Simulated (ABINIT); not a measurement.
# Single-point calculation of BN

System: BN (Fmm2, 2 atoms in the cell).
Method: Kohn-Sham DFT of a periodic cell, LDA, SG15 NC PBE v1.2, no spin polarisation (ABINIT 10.8.3).

The structure derives from a Materials Project entry.

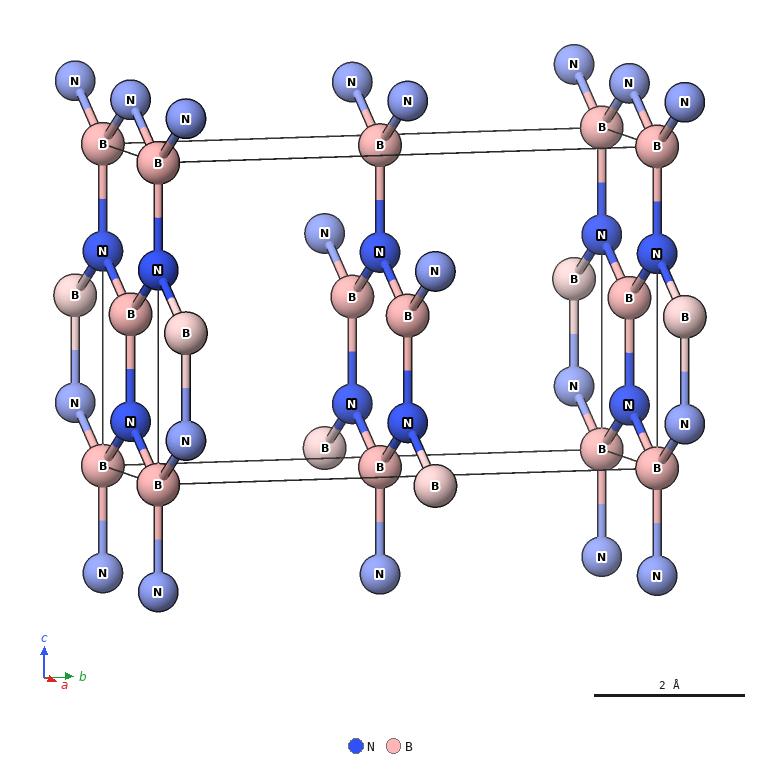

Fig. 1: The structure as given in the input (ball-and-stick view of the cell 4 times as large as that of the calculation, set on its symmetry axes, seen slightly off an axis; neighbours outside the cell are drawn fainter). An atom can appear more than once, as a periodic image. Near neighbours in the periodic cell (some may lie outside the picture): N has 3 B at 1.44 Å; B has 3 N at 1.44 Å.

Key numbers

| quantity | value |
| --- | --- |
| outcome | converged |
| space group (tolerance 0.01 Å) | Fmm2 (42) |
| electrons treated | 8 |
| free energy | −349.4238 eV |
| Fermi energy | 2.472 eV |
| gap on the k-point mesh | 3.71 eV |
| pressure | 0.81 GPa |
| largest force (length of the vector) | 0.009 eV/Å |
| hardware | 1 thread of Arm Neoverse V2, 24 GiB of memory available, shared host |
| wall time | 1.9 min |
| peak memory | 0.14 GiB |

Input
```
pp_dirpath "./"
pseudos "N_ONCV_PBE-1.2.upf, B_ONCV_PBE-1.2.upf"

acell 3*1.0
rprim
     0.0000000000     6.6051896378     4.0933192046
     2.3652418778     0.0000000000     4.0933192046
     2.3652418778     6.6051896378     0.0000000000
ntypat 2
znucl 7 5
natom 2
typat 1 2
xred
     0.6666513400     0.6666513400     0.3333486600
     0.0000486500     0.0000486500     0.9999513500
chkprim 0
chksymtnons 0
tolsym 1.0e-6

ecut 40.0

kptopt 1
ngkpt 13 13 13
nshiftk 1
shiftk 0.0 0.0 0.0

ixc 7

nband 8
occopt 4
tsmear 0.05 eV

nstep 100
tolvrs 0.01

iomode 3
prtwf 0
prtden 0
prteig 0
prtebands 0
```

Command:
```bash
abinit run.abi > log 2>&1
```

Log
```
.Version 10.8.3 of ABINIT
 Symmetries : space group Fm m 2 (# 42); Bravais oF (face-center ortho.)
================================================================================
 Values of the parameters that define the memory need of the present run
     intxc =       0    ionmov =       0      iscf =       7    lmnmax =       4
     lnmax =       4     mgfft =      48  mpssoang =       2    mqgrid =    3001
     natom =       2  nloc_mem =       1    nspden =       1   nspinor =       1
    nsppol =       1      nsym =       4    n1xccc =       0    ntypat =       2
    occopt =       4   xclevel =       1
       mpw =        1569          nfft =      110592          nkpt =         343
================================================================================
================================================================================

--------------------------------------------------------------------------------
------------- Echo of variables that govern the present computation ------------
--------------------------------------------------------------------------------
 -outvars: echo values of preprocessed input variables --------
            acell      1.0000000000E+00  1.0000000000E+00  1.0000000000E+00 Bohr
              amu      1.40067400E+01  1.08110000E+01
          chkprim           0
      chksymtnons           0
             ecut      4.00000000E+01 Hartree
                       outvar_i_n : Printing only first  50 k-points.
              ixc           7
                       outvar_i_n : Printing only first  50 k-points.
         kptrlatt       13    0    0      0   13    0      0    0   13
          kptrlen      6.14580156E+01
            natom           2
            nband           8
            ngfft          48      48      48
             nkpt         343
            nstep         100
             nsym           4
           ntypat           2
                       prtocc : prtvol=0, do not print more k-points.
           occopt           4
           prtden           0
        prtebands           0
           prteig           0
            prtwf           0
            rprim      0.0000000000E+00  6.6051896378E+00  4.0933192046E+00
                       2.3652418778E+00  0.0000000000E+00  4.0933192046E+00
                       2.3652418778E+00  6.6051896378E+00  0.0000000000E+00
          spgroup          42
           tolsym      1.00000000E-06
           tolvrs      1.00000000E-02
           tsmear      1.83746611E-03 Hartree
            typat      1  2
                       outvars : Printing only first  50 k-points.
           xangst      1.2516320992E+00  3.4953158276E+00  2.8880552535E+00
                       1.2516320992E+00  3.4953158276E+00  2.1076067751E-04
            xcart      2.3652418778E+00  6.6051896378E+00  5.4576334656E+00
                       2.3652418778E+00  6.6051896378E+00  3.9827995861E-04
             xred      6.6665134000E-01  6.6665134000E-01  3.3334866000E-01
                       4.8650000000E-05  4.8650000000E-05  9.9995135000E-01
            znucl        7.00000    5.00000

================================================================================

 chkinp: Checking input parameters for consistency.

================================================================================
== DATASET  1 ==================================================================

--- !DatasetInfo
iteration_state: {dtset: 1, }
dimensions: {natom: 2, nkpt: 343, mband: 8, nsppol: 1, nspinor: 1, nspden: 1, mpw: 1569, }
cutoff_energies: {ecut:  40.0, pawecutdg:  -1.0, }
electrons: {nelect:   8.00000000E+00, charge:   0.00000000E+00, occopt:   4.00000000E+00, tsmear:   1.83746611E-03, }
meta: {optdriver: 0, ionmov: 0, optcell: 0, iscf: 7, paral_kgb: 0, }
...

 Exchange-correlation functional for the present dataset will be:
  LDA: Perdew-Wang 92 LSD fit to Ceperley-Alder data - ixc=7
  J.P.Perdew and Y.Wang, PRB 45, 13244 (1992)

 Real(R)+Recip(G) space primitive vectors, cartesian coordinates (Bohr,Bohr^-1):
 R(1)=  0.0000000  6.6051896  4.0933192  G(1)= -0.2113949  0.0756981  0.1221503
 R(2)=  2.3652419  0.0000000  4.0933192  G(2)=  0.2113949 -0.0756981  0.1221503
 R(3)=  2.3652419  6.6051896  0.0000000  G(3)=  0.2113949  0.0756981 -0.1221503
 Unit cell volume ucvol=  1.2789880E+02 bohr^3
 Angles (23,13,12)=  8.02896252E+01  3.68458221E+01  6.28645528E+01 degrees

 getcut: wavevector=  0.0000  0.0000  0.0000  ngfft=  48  48  48
         ecut(hartree)=     40.000   => boxcut(ratio)=   2.17072

--- Pseudopotential description ------------------------------------------------
- pspini: atom type   1  psp file is ./N_ONCV_PBE-1.2.upf
12 -101130 1 -1 602                           pspcod,pspxc,lmax,lloc,mmax
     nproj     2     2

- pspini: atom type   2  psp file is ./B_ONCV_PBE-1.2.upf
12 -101130 1 -1 602                           pspcod,pspxc,lmax,lloc,mmax
     nproj     2     2

   6.53352830E+01                                ecore*ucvol(ha*bohr**3)
--------------------------------------------------------------------------------

================================================================================

--- !BeginCycle
iteration_state: {dtset: 1, }
solver: {iscf: 7, nstep: 100, nline: 4, wfoptalg: 0, }
tolerances: {tolvrs: 1.00E-02, }
...

     iter   Etot(hartree)      deltaE(h)  residm     vres2
 ETOT  1  -12.765799461831    -1.277E+01 1.072E-01 1.265E+03
 ETOT  2  -12.796204586683    -3.041E-02 1.196E-01 4.252E+02
 ETOT  3  -12.839236295675    -4.303E-02 1.585E-02 3.768E+01
 ETOT  4  -12.841083156084    -1.847E-03 2.475E-03 4.524E-01
 ETOT  5  -12.841088045404    -4.889E-06 9.139E-04 3.537E-03

 At SCF step    5       vres2   =  3.54E-03 < tolvrs=  1.00E-02 =>converged.

 Cartesian components of stress tensor (hartree/bohr^3)
  sigma(1 1)= -5.86567721E-05  sigma(3 2)=  0.00000000E+00
  sigma(2 2)=  3.53513120E-05  sigma(3 1)=  0.00000000E+00
  sigma(3 3)= -5.96494897E-05  sigma(2 1)=  0.00000000E+00

--- !ResultsGS
iteration_state: {dtset: 1, }
comment   : Summary of ground state results
lattice_vectors:
- [  0.0000000,   6.6051896,   4.0933192, ]
- [  2.3652419,   0.0000000,   4.0933192, ]
- [  2.3652419,   6.6051896,   0.0000000, ]
lattice_lengths: [   7.77070,    4.72754,    7.01590, ]
lattice_angles: [ 80.290,  36.846,  62.865, ] # degrees, (23, 13, 12)
lattice_volume:   1.2789880E+02
convergence: {deltae: -4.889E-06, res2:  3.537E-03, residm:  9.139E-04, diffor: null, }
etotal    :  -1.28410880E+01
entropy   :   0.00000000E+00
fermie    :   9.08321474E-02
cartesian_stress_tensor: # hartree/bohr^3
- [ -5.86567721E-05,   0.00000000E+00,   0.00000000E+00, ]
- [  0.00000000E+00,   3.53513120E-05,   0.00000000E+00, ]
- [  0.00000000E+00,   0.00000000E+00,  -5.96494897E-05, ]
pressure_GPa:   8.1354E-01
xred      :
- [  6.6665E-01,   6.6665E-01,   3.3335E-01,  N]
- [  4.8650E-05,   4.8650E-05,   9.9995E-01,  B]
cartesian_forces: # hartree/bohr
- [  1.19131813E-20,  -6.09331565E-21,  -1.81845267E-04, ]
- [ -1.19131813E-20,   6.09331565E-21,   1.81845267E-04, ]
force_length_stats: {min:   1.81845267E-04, max:   1.81845267E-04, mean:   1.81845267E-04, }
...

 Integrated electronic density in atomic spheres:
 ------------------------------------------------
 Atom  Sphere_radius  Integrated_density
    1        2.00000          5.74663994
    2        2.00000          3.52949707
================================================================================

 ----iterations are completed or convergence reached----

 Mean square residual over all n,k,spin=   44.649E-07; max=  91.392E-05
 reduced coordinates (array xred) for    2 atoms
       0.666651340000      0.666651340000      0.333348660000
       0.000048650000      0.000048650000      0.999951350000
 rms dE/dt=  6.0791E-04; max dE/dt=  7.2779E-04; dE/dt below (all hartree)
    1       0.000727790857      0.000727790857      0.000000000000
    2      -0.000760910592     -0.000760910592      0.000000000000

 cartesian coordinates (angstrom) at end:
    1      1.25163209915606     3.49531582764514     2.88805525349178
    2      1.25163209915606     3.49531582764514     0.00021076067751

 cartesian forces (hartree/bohr) at end:
    1      0.00000000000000    -0.00000000000000    -0.00018184526721
    2     -0.00000000000000     0.00000000000000     0.00018184526721
 frms,max,avg= 1.0498841E-04 1.8184527E-04   0.000E+00  0.000E+00  4.046E-06 h/b

 cartesian forces (eV/Angstrom) at end:
    1      0.00000000000000    -0.00000000000000    -0.00935085960721
    2     -0.00000000000000     0.00000000000000     0.00935085960721
 frms,max,avg= 5.3987213E-03 9.3508596E-03   0.000E+00  0.000E+00  2.080E-04 e/A
 length scales=  1.000000000000  1.000000000000  1.000000000000 bohr
              =  0.529177210544  0.529177210544  0.529177210544 angstroms
 Fermi (or HOMO) energy (hartree) =   0.09083   Average Vxc (hartree)=  -0.37337
 Eigenvalues (hartree) for nkpt= 343  k points:
 kpt#   1, nband=  8, wtk=  0.00046, kpt=  0.0000  0.0000  0.0000 (reduced coord)
  -0.56742   -0.07688    0.03813    0.03841    0.25207    0.51124    0.51355    0.56423
      occupation numbers for kpt#   1
   2.00000    2.00000    2.00000    2.00000    0.00000    0.00000    0.00000    0.00000
 prteigrs : prtvol=0 or 1, do not print more k-points.

--- !EnergyTerms
iteration_state     : {dtset: 1, }
comment             : Components of total free energy in Hartree
kinetic             :  9.22637059205026E+00
hartree             :  4.44970266080393E+00
xc                  : -3.63611885330852E+00
Ewald energy        : -8.60977016163796E+00
psp_core            :  5.10835790356802E-01
local_psp           : -1.40691791722861E+01
non_local_psp       : -7.12930996433722E-01
internal            : -1.28410901404553E+01
'-kT*entropy'       :  2.09505146826555E-06
total_energy        : -1.28410880454039E+01
total_energy_eV     : -3.49423806622134E+02
band_energy         : -1.41524290200876E+00
...

 Cartesian components of stress tensor (hartree/bohr^3)
  sigma(1 1)= -5.86567721E-05  sigma(3 2)=  0.00000000E+00
  sigma(2 2)=  3.53513120E-05  sigma(3 1)=  0.00000000E+00
  sigma(3 3)= -5.96494897E-05  sigma(2 1)=  0.00000000E+00

-Cartesian components of stress tensor (GPa)         [Pressure=  8.1354E-01 GPa]
- sigma(1 1)= -1.72574182E+00  sigma(3 2)=  0.00000000E+00
- sigma(2 2)=  1.04007151E+00  sigma(3 1)=  0.00000000E+00
- sigma(3 3)= -1.75494858E+00  sigma(2 1)=  0.00000000E+00

== END DATASET(S) ==============================================================
================================================================================

 -outvars: echo values of variables after computation  --------
            acell      1.0000000000E+00  1.0000000000E+00  1.0000000000E+00 Bohr
           etotal     -1.2841088045E+01
            fcart      1.1913181268E-20 -6.0933156492E-21 -1.8184526721E-04
                      -1.1913181268E-20  6.0933156492E-21  1.8184526721E-04
            rprim      0.0000000000E+00  6.6051896378E+00  4.0933192046E+00
                       2.3652418778E+00  0.0000000000E+00  4.0933192046E+00
                       2.3652418778E+00  6.6051896378E+00  0.0000000000E+00
           strten     -5.8656772066E-05  3.5351311961E-05 -5.9649489682E-05
                       0.0000000000E+00  0.0000000000E+00  0.0000000000E+00
           xangst      1.2516320992E+00  3.4953158276E+00  2.8880552535E+00
                       1.2516320992E+00  3.4953158276E+00  2.1076067751E-04
             xred      6.6665134000E-01  6.6665134000E-01  3.3334866000E-01
                       4.8650000000E-05  4.8650000000E-05  9.9995135000E-01
 Calculation completed.
```
